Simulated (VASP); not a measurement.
## PtSe₂: geometry relaxation

PtSe₂ (P1, 3 atoms in the cell), computed with Kohn-Sham DFT of a periodic cell, AM05, VASP PAW PBE potentials, recommended, no spin polarisation (VASP 6.6.1).

The structure derives from an entry of the Crystallography Open Database. It belongs to a series of runs on one base structure; here: atoms moved at random by about 0.15 A.

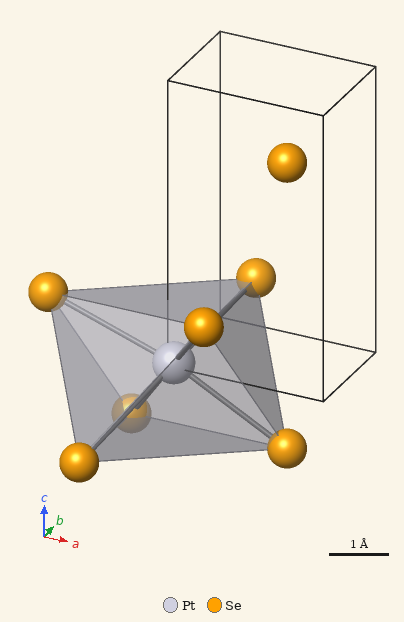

The input geometry (polyhedral view of the cell of the calculation, seen slightly off an axis; polyhedra are completed across the faces of the cell).

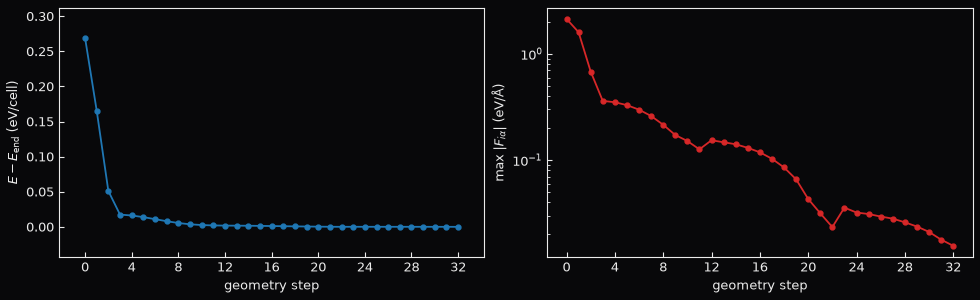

Progress of the relaxation, step by step (steps are counted from 0).

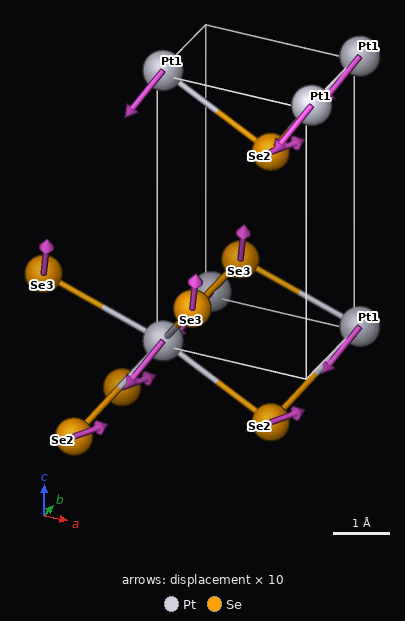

The starting structure with the displacements as pink arrows, magnified 10 times (ball-and-stick view of the cell of the calculation, with bonded neighbours outside it, seen slightly off an axis). After 32 geometry steps the energy has fallen by 0.269 eV per cell of the calculation. Largest force component: 2.1 eV/Å at the start, 0.016 eV/Å at the end. Pt1 moves most: 0.11 Å. Largest moves by element: Pt 0.11 Å, Se 0.09 Å. The cell stays as it was. Among the contacts that change: Pt1–Se2 2.668 → 2.505 Å, Pt1–Se3 2.360 → 2.505 Å. Among the angles that change: Se2–Pt1–Se3 172.2° → 179.9°, Se3–Pt1–Se3 102.6° → 96.0°, Pt1–Se3–Pt1 102.6° → 96.0°. The space group (tolerance 0.01 Å) goes from P1 (No. 1) to P-3m1 (No. 164). (Atoms are counted from 1 in the order of the input.)

The input and output of the run follow.

INCAR
```
ENCUT = 520.000000
SIGMA = 0.050000
EDIFF = 1.00e-06
ALGO = Fast
GGA = AM
PREC = Accurate
ISIF = 2
ISMEAR = -1
NELM = 60
LASPH = .TRUE.
LCHARG = .FALSE.
LWAVE = .TRUE.
LREAL = .FALSE.
```

KPOINTS
```
KPOINTS created by Atomic Simulation Environment
0
Gamma
8 8 5
0 0 0
```

POSCAR
```
PtSe2
1.0
    3.7240000000      0.0000000000      0.0000000000
   -1.8620000000      3.2250786037      0.0000000000
    0.0000000000      0.0000000000      5.0620000000
Pt Se
1 2
Direct
    0.0293330000      0.0262570000      0.0118730000
    0.6593650000      0.3187400000      0.7388280000
    0.3360650000      0.6882050000      0.2320960000
```

Run as:
```bash
python run.py
```

OSZICAR
```
N       E                     dE             d eps       ncg     rms          rms(c)
DAV:   1    -0.150460511348E+02   -0.15046E+02   -0.35322E-04  4860   0.120E-01    0.172E-02
RMM:   2    -0.150460439099E+02    0.72249E-05   -0.25217E-05  4859   0.316E-02    0.793E-03
RMM:   3    -0.150460431792E+02    0.73066E-06   -0.60774E-06  4772   0.168E-02
   1 F= -.15046043E+02 E0= -.15043136E+02  d E =-.581438E-02
```

Trajectory as extended XYZ (Å, eV, eV/Å), 33 frames, from step=0 to step=32
```
3
Lattice="3.7240 0.0000 0.0000 -1.8620 3.2251 0.0000 0.0000 0.0000 5.0620" Properties=species:S:1:pos:R:3:forces:R:3 step=0 energy=-14.77382
Pt    0.0603    0.0847    0.0601   -1.3800  -0.7735  -2.1394
Se    1.8620    1.0280    3.7399    0.4223   0.7392   0.4285
Se   -0.0299    2.2195    1.1749    0.9578   0.0343   1.7109
3
Lattice="3.7240 0.0000 0.0000 -1.8620 3.2251 0.0000 0.0000 0.0000 5.0620" Properties=species:S:1:pos:R:3:forces:R:3 step=1 energy=-14.87765
Pt    0.0465    0.0769    0.0387   -0.9735  -0.6871  -1.6013
Se    1.8662    1.0354    3.7442    0.3061   0.7001   0.3199
Se   -0.0204    2.2199    1.1920    0.6673  -0.0131   1.2814
3
Lattice="3.7240 0.0000 0.0000 -1.8620 3.2251 0.0000 0.0000 0.0000 5.0620" Properties=species:S:1:pos:R:3:forces:R:3 step=2 energy=-14.99213
Pt    0.0231    0.0622    0.0013   -0.3289  -0.4881  -0.6834
Se    1.8735    1.0499    3.7517    0.0831   0.5926   0.0907
Se   -0.0042    2.2200    1.2219    0.2458  -0.1045   0.5927
3
Lattice="3.7240 0.0000 0.0000 -1.8620 3.2251 0.0000 0.0000 0.0000 5.0620" Properties=species:S:1:pos:R:3:forces:R:3 step=3 energy=-15.02570
Pt   -0.0029    0.0417   -0.0424    0.3208  -0.1518   0.3383
Se    1.8812    1.0718    3.7598   -0.1942   0.3614  -0.2299
Se    0.0140    2.2186    1.2576   -0.1266  -0.2097  -0.1084
3
Lattice="3.7240 0.0000 0.0000 -1.8620 3.2251 0.0000 0.0000 0.0000 5.0620" Properties=species:S:1:pos:R:3:forces:R:3 step=4 energy=-15.02699
Pt   -0.0021    0.0413   -0.0416    0.2958  -0.1431   0.3097
Se    1.8808    1.0727    3.7592   -0.1795   0.3512  -0.2118
Se    0.0137    2.2181    1.2573   -0.1163  -0.2081  -0.0979
3
Lattice="3.7240 0.0000 0.0000 -1.8620 3.2251 0.0000 0.0000 0.0000 5.0620" Properties=species:S:1:pos:R:3:forces:R:3 step=5 energy=-15.02930
Pt   -0.0005    0.0406   -0.0400    0.2571  -0.1237   0.2689
Se    1.8798    1.0745    3.7581   -0.1565   0.3297  -0.1854
Se    0.0131    2.2170    1.2568   -0.1006  -0.2060  -0.0835
3
Lattice="3.7240 0.0000 0.0000 -1.8620 3.2251 0.0000 0.0000 0.0000 5.0620" Properties=species:S:1:pos:R:3:forces:R:3 step=6 energy=-15.03219
Pt    0.0017    0.0396   -0.0377    0.2022  -0.0962   0.2107
Se    1.8785    1.0771    3.7565   -0.1244   0.2990  -0.1478
Se    0.0122    2.2155    1.2561   -0.0778  -0.2028  -0.0629
3
Lattice="3.7240 0.0000 0.0000 -1.8620 3.2251 0.0000 0.0000 0.0000 5.0620" Properties=species:S:1:pos:R:3:forces:R:3 step=7 energy=-15.03514
Pt    0.0043    0.0383   -0.0349    0.1363  -0.0634   0.1407
Se    1.8769    1.0805    3.7546   -0.0865   0.2606  -0.1028
Se    0.0112    2.2134    1.2552   -0.0498  -0.1973  -0.0379
3
Lattice="3.7240 0.0000 0.0000 -1.8620 3.2251 0.0000 0.0000 0.0000 5.0620" Properties=species:S:1:pos:R:3:forces:R:3 step=8 energy=-15.03768
Pt    0.0073    0.0369   -0.0318    0.0664  -0.0289   0.0663
Se    1.8751    1.0846    3.7525   -0.0469   0.2156  -0.0546
Se    0.0101    2.2106    1.2543   -0.0195  -0.1868  -0.0117
3
Lattice="3.7240 0.0000 0.0000 -1.8620 3.2251 0.0000 0.0000 0.0000 5.0620" Properties=species:S:1:pos:R:3:forces:R:3 step=9 energy=-15.03951
Pt    0.0102    0.0355   -0.0287   -0.0044   0.0055  -0.0093
Se    1.8732    1.0894    3.7503   -0.0077   0.1671  -0.0064
Se    0.0089    2.2073    1.2534    0.0121  -0.1726   0.0156
3
Lattice="3.7240 0.0000 0.0000 -1.8620 3.2251 0.0000 0.0000 0.0000 5.0620" Properties=species:S:1:pos:R:3:forces:R:3 step=10 energy=-15.04059
Pt    0.0129    0.0343   -0.0260   -0.0661   0.0347  -0.0750
Se    1.8715    1.0946    3.7483    0.0262   0.1169   0.0361
Se    0.0080    2.2033    1.2526    0.0399  -0.1516   0.0388
3
Lattice="3.7240 0.0000 0.0000 -1.8620 3.2251 0.0000 0.0000 0.0000 5.0620" Properties=species:S:1:pos:R:3:forces:R:3 step=11 energy=-15.04114
Pt    0.0151    0.0333   -0.0238   -0.1151   0.0569  -0.1265
Se    1.8700    1.1006    3.7465    0.0535   0.0632   0.0709
Se    0.0074    2.1982    1.2522    0.0616  -0.1201   0.0555
3
Lattice="3.7240 0.0000 0.0000 -1.8620 3.2251 0.0000 0.0000 0.0000 5.0620" Properties=species:S:1:pos:R:3:forces:R:3 step=12 energy=-15.04139
Pt    0.0164    0.0327   -0.0226   -0.1425   0.0680  -0.1540
Se    1.8689    1.1071    3.7453    0.0703   0.0094   0.0924
Se    0.0072    2.1924    1.2522    0.0722  -0.0774   0.0616
3
Lattice="3.7240 0.0000 0.0000 -1.8620 3.2251 0.0000 0.0000 0.0000 5.0620" Properties=species:S:1:pos:R:3:forces:R:3 step=13 energy=-15.04146
Pt    0.0162    0.0328   -0.0227   -0.1365   0.0652  -0.1475
Se    1.8689    1.1071    3.7454    0.0674   0.0096   0.0894
Se    0.0072    2.1923    1.2522    0.0691  -0.0748   0.0581
3
Lattice="3.7240 0.0000 0.0000 -1.8620 3.2251 0.0000 0.0000 0.0000 5.0620" Properties=species:S:1:pos:R:3:forces:R:3 step=14 energy=-15.04159
Pt    0.0160    0.0329   -0.0230   -0.1312   0.0626  -0.1413
Se    1.8691    1.1071    3.7456    0.0650   0.0103   0.0863
Se    0.0074    2.1922    1.2523    0.0662  -0.0730   0.0550
3
Lattice="3.7240 0.0000 0.0000 -1.8620 3.2251 0.0000 0.0000 0.0000 5.0620" Properties=species:S:1:pos:R:3:forces:R:3 step=15 energy=-15.04178
Pt    0.0156    0.0331   -0.0234   -0.1219   0.0582  -0.1307
Se    1.8693    1.1071    3.7458    0.0606   0.0116   0.0811
Se    0.0075    2.1919    1.2525    0.0613  -0.0698   0.0496
3
Lattice="3.7240 0.0000 0.0000 -1.8620 3.2251 0.0000 0.0000 0.0000 5.0620" Properties=species:S:1:pos:R:3:forces:R:3 step=16 energy=-15.04200
Pt    0.0151    0.0333   -0.0239   -0.1111   0.0529  -0.1187
Se    1.8695    1.1071    3.7461    0.0555   0.0128   0.0742
Se    0.0078    2.1917    1.2527    0.0556  -0.0657   0.0445
3
Lattice="3.7240 0.0000 0.0000 -1.8620 3.2251 0.0000 0.0000 0.0000 5.0620" Properties=species:S:1:pos:R:3:forces:R:3 step=17 energy=-15.04224
Pt    0.0145    0.0336   -0.0246   -0.0972   0.0463  -0.1032
Se    1.8698    1.1072    3.7465    0.0489   0.0144   0.0658
Se    0.0081    2.1913    1.2530    0.0484  -0.0607   0.0374
3
Lattice="3.7240 0.0000 0.0000 -1.8620 3.2251 0.0000 0.0000 0.0000 5.0620" Properties=species:S:1:pos:R:3:forces:R:3 step=18 energy=-15.04247
Pt    0.0138    0.0339   -0.0253   -0.0815   0.0387  -0.0855
Se    1.8701    1.1073    3.7470    0.0413   0.0163   0.0562
Se    0.0084    2.1910    1.2532    0.0402  -0.0550   0.0293
3
Lattice="3.7240 0.0000 0.0000 -1.8620 3.2251 0.0000 0.0000 0.0000 5.0620" Properties=species:S:1:pos:R:3:forces:R:3 step=19 energy=-15.04269
Pt    0.0131    0.0343   -0.0261   -0.0641   0.0304  -0.0661
Se    1.8705    1.1074    3.7475    0.0329   0.0183   0.0456
Se    0.0088    2.1905    1.2535    0.0312  -0.0487   0.0205
3
Lattice="3.7240 0.0000 0.0000 -1.8620 3.2251 0.0000 0.0000 0.0000 5.0620" Properties=species:S:1:pos:R:3:forces:R:3 step=20 energy=-15.04289
Pt    0.0122    0.0347   -0.0270   -0.0432   0.0204  -0.0429
Se    1.8709    1.1075    3.7481    0.0227   0.0205   0.0328
Se    0.0093    2.1899    1.2539    0.0205  -0.0409   0.0100
3
Lattice="3.7240 0.0000 0.0000 -1.8620 3.2251 0.0000 0.0000 0.0000 5.0620" Properties=species:S:1:pos:R:3:forces:R:3 step=21 energy=-15.04304
Pt    0.0112    0.0352   -0.0281   -0.0211   0.0098  -0.0187
Se    1.8715    1.1077    3.7488    0.0118   0.0219   0.0190
Se    0.0098    2.1893    1.2542    0.0093  -0.0317  -0.0003
3
Lattice="3.7240 0.0000 0.0000 -1.8620 3.2251 0.0000 0.0000 0.0000 5.0620" Properties=species:S:1:pos:R:3:forces:R:3 step=22 energy=-15.04311
Pt    0.0100    0.0358   -0.0293    0.0054  -0.0028   0.0099
Se    1.8721    1.1080    3.7496   -0.0015   0.0235   0.0021
Se    0.0103    2.1884    1.2546   -0.0039  -0.0207  -0.0121
3
Lattice="3.7240 0.0000 0.0000 -1.8620 3.2251 0.0000 0.0000 0.0000 5.0620" Properties=species:S:1:pos:R:3:forces:R:3 step=23 energy=-15.04308
Pt    0.0089    0.0363   -0.0304    0.0301  -0.0145   0.0358
Se    1.8726    1.1085    3.7504   -0.0142   0.0231  -0.0140
Se    0.0108    2.1873    1.2549   -0.0160  -0.0086  -0.0217
3
Lattice="3.7240 0.0000 0.0000 -1.8620 3.2251 0.0000 0.0000 0.0000 5.0620" Properties=species:S:1:pos:R:3:forces:R:3 step=24 energy=-15.04308
Pt    0.0089    0.0363   -0.0304    0.0268  -0.0129   0.0322
Se    1.8726    1.1086    3.7504   -0.0125   0.0217  -0.0124
Se    0.0108    2.1873    1.2549   -0.0143  -0.0088  -0.0198
3
Lattice="3.7240 0.0000 0.0000 -1.8620 3.2251 0.0000 0.0000 0.0000 5.0620" Properties=species:S:1:pos:R:3:forces:R:3 step=25 energy=-15.04308
Pt    0.0090    0.0363   -0.0304    0.0260  -0.0125   0.0311
Se    1.8726    1.1086    3.7504   -0.0121   0.0214  -0.0118
Se    0.0108    2.1873    1.2549   -0.0139  -0.0089  -0.0193
3
Lattice="3.7240 0.0000 0.0000 -1.8620 3.2251 0.0000 0.0000 0.0000 5.0620" Properties=species:S:1:pos:R:3:forces:R:3 step=26 energy=-15.04309
Pt    0.0090    0.0362   -0.0303    0.0247  -0.0119   0.0295
Se    1.8726    1.1086    3.7504   -0.0115   0.0209  -0.0112
Se    0.0108    2.1873    1.2548   -0.0132  -0.0090  -0.0182
3
Lattice="3.7240 0.0000 0.0000 -1.8620 3.2251 0.0000 0.0000 0.0000 5.0620" Properties=species:S:1:pos:R:3:forces:R:3 step=27 energy=-15.04309
Pt    0.0091    0.0362   -0.0302    0.0236  -0.0114   0.0282
Se    1.8726    1.1087    3.7504   -0.0109   0.0205  -0.0102
Se    0.0108    2.1873    1.2548   -0.0127  -0.0091  -0.0180
3
Lattice="3.7240 0.0000 0.0000 -1.8620 3.2251 0.0000 0.0000 0.0000 5.0620" Properties=species:S:1:pos:R:3:forces:R:3 step=28 energy=-15.04310
Pt    0.0091    0.0362   -0.0302    0.0219  -0.0106   0.0260
Se    1.8725    1.1087    3.7504   -0.0101   0.0198  -0.0093
Se    0.0107    2.1873    1.2547   -0.0118  -0.0092  -0.0167
3
Lattice="3.7240 0.0000 0.0000 -1.8620 3.2251 0.0000 0.0000 0.0000 5.0620" Properties=species:S:1:pos:R:3:forces:R:3 step=29 energy=-15.04311
Pt    0.0092    0.0361   -0.0301    0.0201  -0.0097   0.0237
Se    1.8725    1.1088    3.7503   -0.0092   0.0190  -0.0081
Se    0.0107    2.1872    1.2547   -0.0109  -0.0093  -0.0157
3
Lattice="3.7240 0.0000 0.0000 -1.8620 3.2251 0.0000 0.0000 0.0000 5.0620" Properties=species:S:1:pos:R:3:forces:R:3 step=30 energy=-15.04312
Pt    0.0093    0.0361   -0.0300    0.0180  -0.0087   0.0211
Se    1.8725    1.1088    3.7503   -0.0082   0.0181  -0.0071
Se    0.0107    2.1872    1.2546   -0.0099  -0.0094  -0.0140
3
Lattice="3.7240 0.0000 0.0000 -1.8620 3.2251 0.0000 0.0000 0.0000 5.0620" Properties=species:S:1:pos:R:3:forces:R:3 step=31 energy=-15.04313
Pt    0.0094    0.0361   -0.0299    0.0154  -0.0074   0.0179
Se    1.8724    1.1089    3.7502   -0.0069   0.0169  -0.0054
Se    0.0106    2.1872    1.2545   -0.0085  -0.0095  -0.0125
3
Lattice="3.7240 0.0000 0.0000 -1.8620 3.2251 0.0000 0.0000 0.0000 5.0620" Properties=species:S:1:pos:R:3:forces:R:3 step=32 energy=-15.04314
Pt    0.0095    0.0360   -0.0297    0.0124  -0.0060   0.0141
Se    1.8723    1.1091    3.7502   -0.0054   0.0157  -0.0039
Se    0.0105    2.1871    1.2544   -0.0070  -0.0097  -0.0102
```

Summary

- outcome: converged
- space group (tolerance 0.01 Å): P1 (1) → P-3m1 (164)
- electrons treated: 22
- free energy: −15.0460 eV
- Fermi energy: 6.442 eV
- gap on the k-point mesh: none (metallic)
- pressure: 0.83 GPa
- final volume: 60.80 Å³
- largest force (length of the vector) at the end: 0.020 eV/Å
- final cell: a = 3.724 Å, b = 3.724 Å, c = 5.062 Å, α = 90.00°, β = 90.00°, γ = 120.00°
- hardware: 1 thread of Intel Xeon (Emerald Rapids), 360 GiB of memory available, shared host
- wall time: 20 min
- peak memory: 0.29 GiB

Remarks

Spin–orbit coupling is left out, which matters for Pt.
